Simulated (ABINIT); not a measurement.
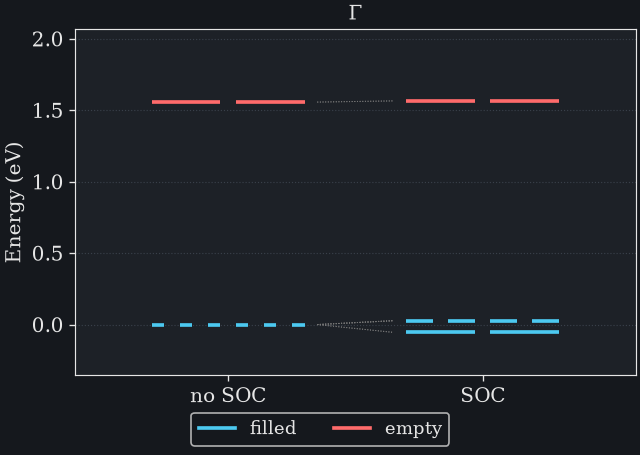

Levels at Γ, each bar one state with spin counted. Zero is the valence top without spin-orbit coupling, and the two sets are aligned on the mean of the six top valence states at Γ.

System: zincblende GaP, space group F-43m (No. 216), 2 atoms in the primitive cell, cell relaxed; cubic a = 5.508 Å. Run without spin-orbit coupling: PBE, unnamed-code NC PBE, 6×6×6 k mesh, 1088 eV cutoff, Fermi-Dirac smearing of 0.05 eV (ABINIT 10.8.3 (patched build)). Run with it: PBE, JTH PAW PBE v2.0, 6×6×6 k mesh, 544 eV cutoff, Fermi-Dirac smearing of 0.05 eV (ABINIT 10.8.3 (patched build)). Neither carries moments.

How does spin-orbit coupling split the valence top at Γ?

Answer. The threefold valence top at Γ (six states with spin) splits into a fourfold level on top and a twofold one 0.082 eV below it, the split-off level.

What happens to the direct gaps?

Answer. The vertical gap goes from 1.56 to 1.54 eV at Γ. A third of the splitting is 0.03 eV, which accounts for the change at Γ: the fourfold level rises by about that much.

The two runs use different potential files, which adds a little to the differences. Measured GaP has its conduction bottom near X; the order of its valleys hangs on the functional and the volume. LDA, GGA and most meta-GGA functionals understate gaps.

Wall time of the runs with 2 atoms in the input: PBE single point, 9.4 s on 4 MPI ranks of Arm Neoverse V1; PBE single point with spin-orbit coupling, 62 s on one thread of Intel Xeon at 2.7 GHz. Launch command of the longer: `abinit run.abi > log 2>&1`. The times give a sense of scale, and aren't a controlled comparison. The hosts were shared with other jobs.
